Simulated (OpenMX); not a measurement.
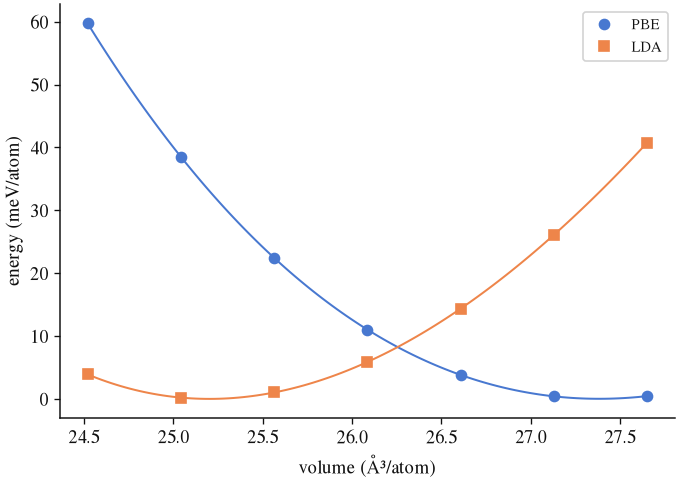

Plotted: energy against volume, with one curve for each functional, for PbS (space group Fm-3m).

Method: DFT in numerical atomic orbitals with pseudopotentials, no spin polarisation; energies at scaled volumes of the given cell, shape and fractions fixed, counted from the fit's minimum, third-order Birch-Murnaghan fit (OpenMX 3.8.5). All runs: no spin polarisation.

| setting | value |
| --- | --- |
| k mesh | 9×9×9 |
| occupations | Fermi–Dirac |
| smearing width | 0.05 eV |

Settings that differ: PBE: potentials OpenMX-2013-PBE-set; LDA: potentials OpenMX-2013-LDA-set.

Question: Order the curves by fitted equilibrium volume, smallest first.

Answer: LDA 25.202, PBE 27.382 Å³/atom.

Question: Order the curves by fitted bulk modulus, smallest first.

Answer: PBE 52.8, LDA 64.5 GPa.

Keep in mind: few d functions beyond semicore; spin-orbit coupling left out, heavy elements.

Time and hardware: 14 of the runs behind this (OpenMX; inputs of 2 atoms) took 3.3 to 6.5 min of wall time each (median 4.7 min), on one thread of various AMD EPYC and Intel Xeon processors. The hosts were shared, so the times are rough.
